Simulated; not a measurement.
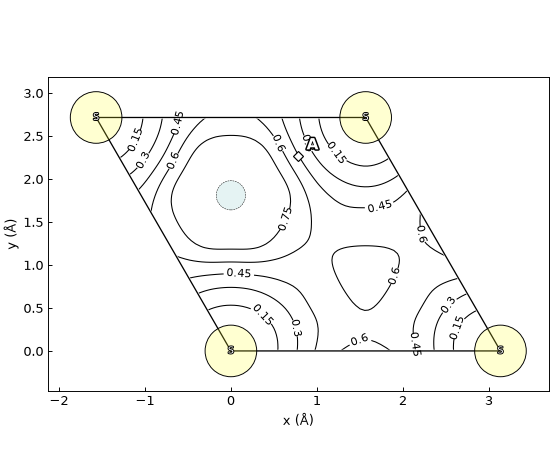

S on a two-dimensional sheet of MoS₂ (1T type) (3 atoms of substrate and one adsorbate in a 1 × 1 cell). S is moved over the surface cell; relaxed at each place: the height of the adsorbate's atoms; substrate rigid; the origin of the map has the adsorbate above S3. Places are given modulo a cell vector. The map is drawn in real space over the plane of the surface. The grid has 6 × 6 points; 10 points were computed and 26 follow by symmetry. Energies: eV, counted from the lowest grid point. With one adsorbate in each 1 × 1 cell, its nearest image is 3.1 Å away, so neighbouring adsorbates interact. Method: DFT PBE+D3(BJ), scalar-relativistic, plane waves, PAW. Settings: cutoff 420 eV, k-mesh 9×9×1, gaussian smearing 0.1 eV, spin-polarised.

In the figure: contour lines labelled in eV, labelled circles for the atoms of the top layer and small ones for the second layer, the outline of one cell of the plane, the point A. Between grid points the surface is interpolated.

Is A at rest? If not, where is it pushed?

A, at (4/6, 5/6) of the cell vectors, is not a stationary point. The computed force is 1 eV/Å in the plane, pointing up and right in the picture (components 0.9 and 0.5 eV/Å).

PAW datasets: the set soft_1.

The run behind this (4 atoms in its input) took 12 min on one thread of Intel Xeon 6975P-C (Granite Rapids). Command: `dft run input.yaml --threads 1 --pin off --max-ram 3072MiB --backend cpu --events-out ev --progress --plain --runs-dir out`. The host was shared with other jobs. The program was a development build.
